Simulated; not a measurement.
# Geometry relaxation, with input and output: MnCu₂SnS₄ (part 1 of 3)

The run: geometry relaxation of MnCu₂SnS₄ (I-42m, 8 atoms in the cell). Method and program: DFT PBEsol, scalar-relativistic, plane waves, PAW, spin-polarised.

The structure derives from a Materials Project entry. Figures and captions count atoms from 1; the log counts them from 0 in places.

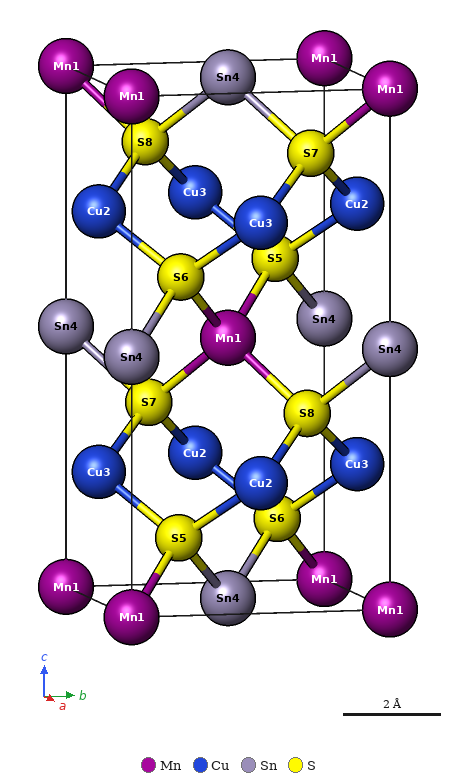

Figure 1. The structure as given in the input (ball-and-stick view of the cell 2 times as large as that of the calculation, set on its symmetry axes, seen slightly off an axis; atoms are numbered from 1 in the order of the input). An atom can appear more than once, as a periodic image. Near neighbours in the periodic cell (some may lie outside the picture): Mn has 4 S at 2.40 Å; Cu has 4 S at 2.31 Å; Sn has 4 S at 2.47 Å; S has 2 Cu at 2.31 Å, 1 Mn at 2.40 Å and 1 Sn at 2.47 Å.

Input file:
```yaml
crystal:
  lattice:
    - [-2.753128, 2.753128, 5.417614]
    - [2.753128, -2.753128, 5.417614]
    - [2.753128, 2.753128, -5.417614]
  atoms:
    - { symbol: Mn, position: [0.0, 0.0, 0.0], spin: 4.31 }
    - { symbol: Cu, position: [0.75, 0.25, 0.5] }
    - { symbol: Cu, position: [0.25, 0.75, 0.5] }
    - { symbol: Sn, position: [0.5, 0.5, 0.0] }
    - { symbol: S, position: [0.379198, 0.88998, 0.0] }
    - { symbol: S, position: [0.88998, 0.379198, 0.0] }
    - { symbol: S, position: [0.620802, 0.620802, 0.510782] }
    - { symbol: S, position: [0.11002, 0.11002, 0.489218] }
basis:
  ecutwfc: 420
kpoints:
  mp_grid: { grid: [10, 10, 10] }
hamiltonian:
  xc: pbesol
scf:
  occupations: { method: gaussian, width: 0.1 }
output:
  forces: true
  stress: true
  eigenvalues: true
  populations: true
  write_density: true
  write_potential: true
  elf: true
  volumetric_format: npy
magnetization:
  spin_polarized: true
relax:
  adjacent_minimum: "off"
  f_tol: 0.005
  max_steps: 80
  cell: { stress_tol: 0.05 }
```

Run as:
```bash
dft run input.yaml --threads 2 --pin off --max-ram 5120MiB --backend cpu --events-out ev --progress --plain --runs-dir out
```

Output:
```
Engine: dft, aarch64-unknown-linux-gnu
Pseudopotentials: kind: paw
Pseudopotential: Mn, paw, valence charge 15, recommended cutoff 420 eV (normal), Mn.paw
Pseudopotential: Cu, paw, valence charge 19, recommended cutoff 420 eV (normal), Cu.paw
Pseudopotential: Sn, paw, valence charge 14, recommended cutoff 420 eV (normal), Sn.paw
Pseudopotential: S, paw, valence charge 6, recommended cutoff 420 eV (normal), S.paw
Functional definition: PBEsol
  exchange = pbesol_x
  correlation = pbesol_c
Crystal: 8 atoms, lattice volume = 164.256 Å³
Basis set: ecut = 420 eV, 3219 PW (Γ), exchange–correlation on 90×90×90 points (8 copies of the dense FFT grid, shifted against one another)
Bands: 58, of which v1, the nominal top of the filled ones, is band 46 counted from 1 (45 counted from 0)
Symmetry: 8 space group operations
Space group: I-42m (ITA 121), of the structure as read, at distance tolerance 5.5e-5 Å
Magnetic group: BNS 121.327 (UNI 987), of the structure as read, at distance tolerance 5.5e-5 Å
k-points: 102 of 1000 (time reversal used)
Non-local potential: Mn, projectors of the file, l = 0: 3, l = 1: 2, l = 2: 3, l = 3: 1
Non-local potential: Cu, projectors of the file, l = 0: 3, l = 1: 2, l = 2: 3, l = 3: 1
Non-local potential: Sn, projectors of the file, l = 0: 2, l = 1: 2, l = 2: 2, l = 3: 2
Non-local potential: S, projectors of the file, l = 0: 2, l = 1: 2, l = 2: 2
PAW form: soft (Blöchl's): semilocal exchange-correlation on the pseudo side does not see the compensation charge
PAW frozen core: Mn, regenerated for the run's functional, and the local potential with it (the file was generated under x = pbe(κ = 0.804, μ = 0.2195149727645171), c = pbe(β = 0.06672455060314922))
PAW frozen core: Cu, regenerated for the run's functional, and the local potential with it (the file was generated under x = pbe(κ = 0.804, μ = 0.2195149727645171), c = pbe(β = 0.06672455060314922))
PAW frozen core: Sn, regenerated for the run's functional, and the local potential with it (the file was generated under x = pbe(κ = 0.804, μ = 0.2195149727645171), c = pbe(β = 0.06672455060314922))
PAW frozen core: S, regenerated for the run's functional, and the local potential with it (the file was generated under x = pbe(κ = 0.804, μ = 0.2195149727645171), c = pbe(β = 0.06672455060314922))
PAW one-centre angular grid: Mn, 590 points (default); XC on 64 Gauss nodes
PAW one-centre angular grid: Cu, 590 points (default); XC on 64 Gauss nodes
PAW one-centre angular grid: Sn, 590 points (default); XC on 64 Gauss nodes
PAW one-centre angular grid: S, 110 points (default); XC on 64 Gauss nodes
Initial density: superposition of atomic densities (chi_scale 0.1, normalization cell, long waves kept (reshape's long-wave potential 0.04 eV rms))
Starting moments: Σ|m| = 4.31 μB on 1 of 8 sites
Initial wavefunctions: pseudopotential atomic-orbital guess
Functional: x = pbesol(κ = 0.804, μ = 0.12345679012345678), c = pbesol(β = 0.046)
SCF iter   1: F=—  HF=-26541.057721 eV  |F-HF|=—  |Δ(HF+E_count)|=         —  Δρ=9.92e-2 (↑7.86e-2 ↓9.92e-2)  dr2=6.00e1  dr2_m=2.47e-1  M=3.791 μB ∫|m|=3.873 μB  β_m=0.30  ethr=3.10e-3  ⟨swp⟩=7.0  Hψ=46897  notcnv=0  defer=33
Mixer restart at iter 1: flushing history
preconditioner: auto → Kerker (q_TF=auto, 2.473 Å⁻¹)  [metal: Δε(μ)=0.002 eV  Ē_g=10.365 eV  σ=0.100 eV  W_gap=0.01  n_scr=36 (ndim 8)  ℏωp=23.7 eV  f_vac=0.000  D(μ)=7.88/eV (n_scr^D=68)]
spin=Collinear: Kerker preconditioning applied to the charge; magnetization (m = ρ↑ − ρ↓) channel mixes plain (no charge-response kernel on spin).
SCF iter   2: F=—  HF=-26541.194723 eV  |F-HF|=—  |Δ(HF+E_count)|=   1.37e-1  Δρ=3.79e-2 (↑3.79e-2 ↓3.44e-2)  dr2=8.02e0  dr2_m=4.80e-2  M=4.821 μB ∫|m|=4.823 μB  β_m=0.28  ethr=3.10e-3  ⟨swp⟩=3.7  Hψ=28100  notcnv=0  defer=1007
SCF iter   3: F=—  HF=-26539.603293 eV  |F-HF|=—  |Δ(HF+E_count)|=    1.59e0  Δρ=1.69e-2 (↑1.48e-2 ↓1.69e-2)  dr2=4.27e0  dr2_m=1.69e-2  M=4.650 μB ∫|m|=4.660 μB  β_m=0.34  ethr=3.10e-3  ⟨swp⟩=2.0  Hψ=23558  notcnv=0  defer=1341
SCF iter   4: F=—  HF=-26539.121509 eV  |F-HF|=—  |Δ(HF+E_count)|=   4.82e-1  Δρ=1.08e-2 (↑1.08e-2 ↓9.98e-3)  dr2=2.00e0  dr2_m=7.38e-3  M=4.731 μB ∫|m|=4.744 μB  β_m=0.45  ethr=3.10e-3  ⟨swp⟩=2.0  Hψ=14808  notcnv=0  defer=1339
SCF iter   5: F=—  HF=-26538.703326 eV  |F-HF|=—  |Δ(HF+E_count)|=   4.18e-1  Δρ=4.77e-3 (↑3.66e-3 ↓4.77e-3)  dr2=1.56e-1  dr2_m=2.86e-3  M=4.848 μB ∫|m|=4.874 μB  β_m=0.62  ethr=2.20e-3  ⟨swp⟩=2.8  Hψ=15181  notcnv=0  defer=1343
SCF iter   6: F=—  HF=-26538.749548 eV  |F-HF|=—  |Δ(HF+E_count)|=         —  Δρ=4.24e-3 (↑2.20e-3 ↓4.24e-3)  dr2=3.70e-2  dr2_m=9.83e-3  M=4.903 μB ∫|m|=4.937 μB  β_m=0.62  ethr=1.71e-4  ⟨swp⟩=2.3  Hψ=20876  notcnv=0  defer=1297
Mixer restart at iter 6: flushing history
SCF iter   7: F=—  HF=-26538.758722 eV  |F-HF|=—  |Δ(HF+E_count)|=   9.17e-3  Δρ=2.68e-3 (↑2.68e-3 ↓2.54e-3)  dr2=1.94e-2  dr2_m=2.69e-3  M=4.887 μB ∫|m|=4.923 μB  β_m=0.62  ethr=4.06e-5  ⟨swp⟩=2.0  Hψ=16636  notcnv=0  defer=1299
SCF iter   8: F=—  HF=-26538.760557 eV  |F-HF|=—  |Δ(HF+E_count)|=   1.83e-3  Δρ=3.07e-3 (↑2.59e-3 ↓3.07e-3)  dr2=3.71e-2  dr2_m=1.44e-3  M=4.911 μB ∫|m|=4.946 μB  β_m=0.51  ethr=2.13e-5  ⟨swp⟩=2.0  Hψ=22433  notcnv=0  defer=1299
SCF iter   9: F=—  HF=-26538.755348 eV  |F-HF|=—  |Δ(HF+E_count)|=   5.21e-3  Δρ=3.02e-4 (↑3.02e-4 ↓2.83e-4)  dr2=7.19e-4  dr2_m=1.22e-5  M=4.897 μB ∫|m|=4.934 μB  β_m=0.55  ethr=2.13e-5  ⟨swp⟩=2.0  Hψ=16949  notcnv=0  defer=1299
SCF iter  10: F=—  HF=-26538.755525 eV  |F-HF|=—  |Δ(HF+E_count)|=   1.77e-4  Δρ=2.73e-4 (↑2.30e-4 ↓2.73e-4)  dr2=4.34e-4  dr2_m=3.88e-6  M=4.896 μB ∫|m|=4.932 μB  β_m=0.78  ethr=7.90e-7  ⟨swp⟩=1.6  Hψ=13515  notcnv=0  defer=1299
SCF iter  11: F=—  HF=-26538.755704 eV  |F-HF|=—  |Δ(HF+E_count)|=   1.79e-4  Δρ=7.70e-5 (↑7.70e-5 ↓6.23e-5)  dr2=5.71e-5  dr2_m=1.79e-7  M=4.894 μB ∫|m|=4.931 μB  β_m=0.89  ethr=4.77e-7  ⟨swp⟩=2.0  Hψ=18021  notcnv=0  defer=1299
SCF iter  12: F=—  HF=-26538.755725 eV  |F-HF|=—  |Δ(HF+E_count)|=   2.09e-5  Δρ=7.24e-5 (↑6.17e-5 ↓7.24e-5)  dr2=2.61e-5  dr2_m=9.43e-8  M=4.895 μB ∫|m|=4.932 μB  β_m=0.94  ethr=6.28e-8  ⟨swp⟩=2.0  Hψ=16573  notcnv=0  defer=1299
SCF iter  13: F=—  HF=-26538.755724 eV  |F-HF|=—  |Δ(HF+E_count)|=   9.13e-7  Δρ=1.38e-5 (↑1.23e-5 ↓1.38e-5)  dr2=1.70e-6  dr2_m=3.46e-8  M=4.895 μB ∫|m|=4.931 μB  β_m=0.97  ethr=2.87e-8  ⟨swp⟩=2.0  Hψ=15021  notcnv=0  defer=1299
SCF iter  14: F=—  HF=-26538.755724 eV  |F-HF|=—  |Δ(HF+E_count)|=   1.23e-7  Δρ=8.93e-6 (↑8.30e-6 ↓8.93e-6)  dr2=5.10e-7  dr2_m=8.97e-9  M=4.895 μB ∫|m|=4.931 μB  β_m=0.96  ethr=1.87e-9  ⟨swp⟩=2.9  Hψ=18725  notcnv=0  defer=1299
SCF iter  15: F=-26538.755724 eV  HF=-26538.755724 eV  |F-HF|=1.94e-8  |Δ(HF+E_count)|=   3.02e-8  Δρ=3.21e-6 (↑3.21e-6 ↓2.75e-6)  dr2=5.22e-8  dr2_m=5.64e-10  M=4.895 μB ∫|m|=4.931 μB  ethr=1.10e-10  ⟨swp⟩=14.3  Hψ=95348  notcnv=0
SCF 1 converged in 15 iterations: F = -26538.755724 eV  dr2 = 5.22e-8
  greatest PAW one-centre occupation: 1.003 electrons in one spin orbital (limit 2), on the Mn atom at site 0 (counted from 0), in its partial waves of l = 1
relax step   1: F+E_penalty+E_count = -26538.75572393 eV  Δ(F+E_penalty+E_count) = +0.000e0 eV  max|allowed force component| = 8.719e-2 eV/Å  Δτ_max = 0.0000 Å  P = -3.082 GPa  Ω = 164.256 Å³  (15 SCF iters, dr2 threshold 1.00e-7 eV, accepted)
Crystal: 8 atoms, lattice volume = 159.713 Å³
Basis set: ecut = 420 eV, 3081 PW (Γ), exchange–correlation on 90×90×90 points (8 copies of the dense FFT grid, shifted against one another)
Initial density: handed on by an earlier stage of this run
Starting moments: Σ|m| = 4.31 μB on 1 of 8 sites; this step starts from the density that it was given
Initial wavefunctions: those handed on with the density
iter 1 solved again at ethr=7.82e-5 eV; its pass at ethr=3.10e-3 eV (dr2=7.11e-2 eV) is discarded
SCF iter   1: F=—  HF=-26538.828891 eV  |F-HF|=—  |Δ(HF+E_count)|=         —  Δρ=4.18e-3 (↑2.85e-3 ↓4.18e-3)  dr2=7.19e-2  dr2_m=3.59e-3  M=4.847 μB ∫|m|=4.883 μB  β_m=0.30  ethr=7.82e-5  ⟨swp⟩=1.8  Hψ=50310  notcnv=0
preconditioner: auto → Kerker (q_TF=auto, 2.484 Å⁻¹)  [metal: Δε(μ)=0.021 eV  Ē_g=10.998 eV  σ=0.100 eV  W_gap=0.12  n_scr=36 (ndim 8)  ℏωp=24.1 eV  f_vac=0.022  D(μ)=1.13/eV (n_scr^D=0)]
spin=Collinear: Kerker preconditioning applied to the charge; magnetization (m = ρ↑ − ρ↓) channel mixes plain (no charge-response kernel on spin).
SCF iter   2: F=—  HF=-26538.825391 eV  |F-HF|=—  |Δ(HF+E_count)|=   3.50e-3  Δρ=1.52e-3 (↑1.26e-3 ↓1.52e-3)  dr2=1.03e-2  dr2_m=1.63e-3  M=4.866 μB ∫|m|=4.902 μB  β_m=0.30  ethr=7.82e-5  ⟨swp⟩=2.0  Hψ=15184  notcnv=0
SCF iter   3: F=—  HF=-26538.823985 eV  |F-HF|=—  |Δ(HF+E_count)|=   1.41e-3  Δρ=1.32e-3 (↑9.80e-4 ↓1.32e-3)  dr2=9.88e-3  dr2_m=1.12e-3  M=4.861 μB ∫|m|=4.898 μB  β_m=0.32  ethr=1.13e-5  ⟨swp⟩=2.0  Hψ=14964  notcnv=0
SCF iter   4: F=—  HF=-26538.822338 eV  |F-HF|=—  |Δ(HF+E_count)|=   1.65e-3  Δρ=5.01e-4 (↑5.01e-4 ↓4.31e-4)  dr2=1.87e-3  dr2_m=5.89e-5  M=4.867 μB ∫|m|=4.904 μB  β_m=0.51  ethr=1.09e-5  ⟨swp⟩=1.5  Hψ=13034  notcnv=0
SCF iter   5: F=—  HF=-26538.821973 eV  |F-HF|=—  |Δ(HF+E_count)|=   3.66e-4  Δρ=3.43e-4 (↑2.22e-4 ↓3.43e-4)  dr2=3.97e-4  dr2_m=1.64e-5  M=4.870 μB ∫|m|=4.907 μB  β_m=0.70  ethr=2.05e-6  ⟨swp⟩=2.0  Hψ=15734  notcnv=0
SCF iter   6: F=—  HF=-26538.822078 eV  |F-HF|=—  |Δ(HF+E_count)|=   1.06e-4  Δρ=8.34e-5 (↑8.34e-5 ↓8.03e-5)  dr2=3.97e-5  dr2_m=1.13e-6  M=4.870 μB ∫|m|=4.907 μB  β_m=0.85  ethr=4.36e-7  ⟨swp⟩=2.1  Hψ=19455  notcnv=0
SCF iter   7: F=—  HF=-26538.822084 eV  |F-HF|=—  |Δ(HF+E_count)|=   6.14e-6  Δρ=3.80e-5 (↑3.80e-5 ↓2.87e-5)  dr2=5.67e-6  dr2_m=2.97e-7  M=4.870 μB ∫|m|=4.907 μB  β_m=0.92  ethr=4.37e-8  ⟨swp⟩=2.5  Hψ=18530  notcnv=0
SCF iter   8: F=-26538.822085 eV  HF=-26538.822085 eV  |F-HF|=1.31e-7  |Δ(HF+E_count)|=   1.03e-6  Δρ=1.02e-5 (↑7.76e-6 ↓1.02e-5)  dr2=5.68e-7  dr2_m=8.64e-9  M=4.870 μB ∫|m|=4.908 μB  ethr=8.79e-10  ⟨swp⟩=9.4  Hψ=87102  notcnv=0
SCF 2 converged in 8 iterations: F = -26538.822085 eV  dr2 = 5.68e-7
relax step   2: F+E_penalty+E_count = -26538.82208524 eV  Δ(F+E_penalty+E_count) = -6.636e-2 eV  max|allowed force component| = 1.051e-1 eV/Å  Δτ_max = 0.0061 Å  P = -1.236 GPa  Ω = 159.713 Å³  energy of the carried Pulay correction = +1.217e-3 eV  (8 SCF iters, dr2 threshold 8.00e-7 eV, accepted)
Crystal: 8 atoms, lattice volume = 156.338 Å³
Basis set: ecut = 420 eV, 3001 PW (Γ), exchange–correlation on 90×90×90 points (8 copies of the dense FFT grid, shifted against one another)
iter 1 solved again at ethr=7.38e-5 eV; its pass at ethr=3.10e-3 eV (dr2=6.72e-2 eV) is discarded
SCF iter   1: F=—  HF=-26538.849554 eV  |F-HF|=—  |Δ(HF+E_count)|=         —  Δρ=4.19e-3 (↑3.34e-3 ↓4.19e-3)  dr2=6.78e-2  dr2_m=4.98e-3  M=4.794 μB ∫|m|=4.835 μB  β_m=0.30  ethr=7.38e-5  ⟨swp⟩=1.7  Hψ=51505  notcnv=0
preconditioner: auto → Kerker (q_TF=auto, 2.493 Å⁻¹)  [metal: Δε(μ)=0.021 eV  Ē_g=11.094 eV  σ=0.100 eV  W_gap=0.12  n_scr=36 (ndim 8)  ℏωp=24.3 eV  f_vac=0.020  D(μ)=1.21/eV (n_scr^D=2)]
spin=Collinear: Kerker preconditioning applied to the charge; magnetization (m = ρ↑ − ρ↓) channel mixes plain (no charge-response kernel on spin).
SCF iter   2: F=—  HF=-26538.845870 eV  |F-HF|=—  |Δ(HF+E_count)|=   3.68e-3  Δρ=1.68e-3 (↑1.37e-3 ↓1.68e-3)  dr2=8.72e-3  dr2_m=2.20e-3  M=4.812 μB ∫|m|=4.852 μB  β_m=0.31  ethr=7.38e-5  ⟨swp⟩=2.0  Hψ=15183  notcnv=0
SCF iter   3: F=—  HF=-26538.844467 eV  |F-HF|=—  |Δ(HF+E_count)|=   1.40e-3  Δρ=1.39e-3 (↑1.16e-3 ↓1.39e-3)  dr2=9.16e-3  dr2_m=1.37e-3  M=4.807 μB ∫|m|=4.848 μB  β_m=0.31  ethr=9.59e-6  ⟨swp⟩=2.0  Hψ=15300  notcnv=0
SCF iter   4: F=—  HF=-26538.843061 eV  |F-HF|=—  |Δ(HF+E_count)|=   1.41e-3  Δρ=4.77e-4 (↑4.77e-4 ↓4.62e-4)  dr2=1.71e-3  dr2_m=8.94e-5  M=4.811 μB ∫|m|=4.852 μB  β_m=0.59  ethr=9.59e-6  ⟨swp⟩=1.5  Hψ=12618  notcnv=0
SCF iter   5: F=—  HF=-26538.842718 eV  |F-HF|=—  |Δ(HF+E_count)|=   3.43e-4  Δρ=2.75e-4 (↑1.79e-4 ↓2.75e-4)  dr2=2.55e-4  dr2_m=7.56e-6  M=4.814 μB ∫|m|=4.855 μB  β_m=0.65  ethr=1.87e-6  ⟨swp⟩=2.1  Hψ=16105  notcnv=0
SCF iter   6: F=—  HF=-26538.842760 eV  |F-HF|=—  |Δ(HF+E_count)|=   4.25e-5  Δρ=7.54e-5 (↑7.54e-5 ↓6.93e-5)  dr2=2.22e-5  dr2_m=2.44e-6  M=4.814 μB ∫|m|=4.855 μB  β_m=0.83  ethr=2.80e-7  ⟨swp⟩=2.1  Hψ=19392  notcnv=0
SCF iter   7: F=—  HF=-26538.842768 eV  |F-HF|=—  |Δ(HF+E_count)|=   7.68e-6  Δρ=4.43e-5 (↑4.43e-5 ↓4.40e-5)  dr2=1.09e-5  dr2_m=7.26e-8  M=4.814 μB ∫|m|=4.855 μB  β_m=0.86  ethr=2.44e-8  ⟨swp⟩=2.0  Hψ=16482  notcnv=0
SCF iter   8: F=—  HF=-26538.842768 eV  |F-HF|=—  |Δ(HF+E_count)|=   1.30e-7  Δρ=8.06e-6 (↑8.06e-6 ↓7.21e-6)  dr2=3.30e-7  dr2_m=1.65e-8  M=4.814 μB ∫|m|=4.855 μB  β_m=0.93  ethr=1.20e-8  ⟨swp⟩=2.0  Hψ=14330  notcnv=0
SCF iter   9: F=-26538.842768 eV  HF=-26538.842768 eV  |F-HF|=1.41e-8  |Δ(HF+E_count)|=   2.12e-7  Δρ=3.98e-6 (↑2.73e-6 ↓3.98e-6)  dr2=5.94e-8  dr2_m=7.92e-9  M=4.814 μB ∫|m|=4.855 μB  ethr=3.63e-10  ⟨swp⟩=7.0  Hψ=78281  notcnv=0
SCF 3 converged in 9 iterations: F = -26538.842768 eV  dr2 = 5.94e-8
relax step   3: F+E_penalty+E_count = -26538.84276785 eV  Δ(F+E_penalty+E_count) = -2.068e-2 eV  max|allowed force component| = 3.819e-2 eV/Å  Δτ_max = 0.0199 Å  P = +0.184 GPa  Ω = 156.338 Å³  energy of the carried Pulay correction = +2.143e-3 eV  (9 SCF iters, dr2 threshold 8.00e-7 eV, accepted)
```

Run time: a run of the PBEsol cell relaxation behind this (8 atoms in its input) needed 18 min of wall time on 2 threads of Arm Neoverse V1, with a peak memory of 1.5 GiB. The host was shared with other jobs. The program was a development build.
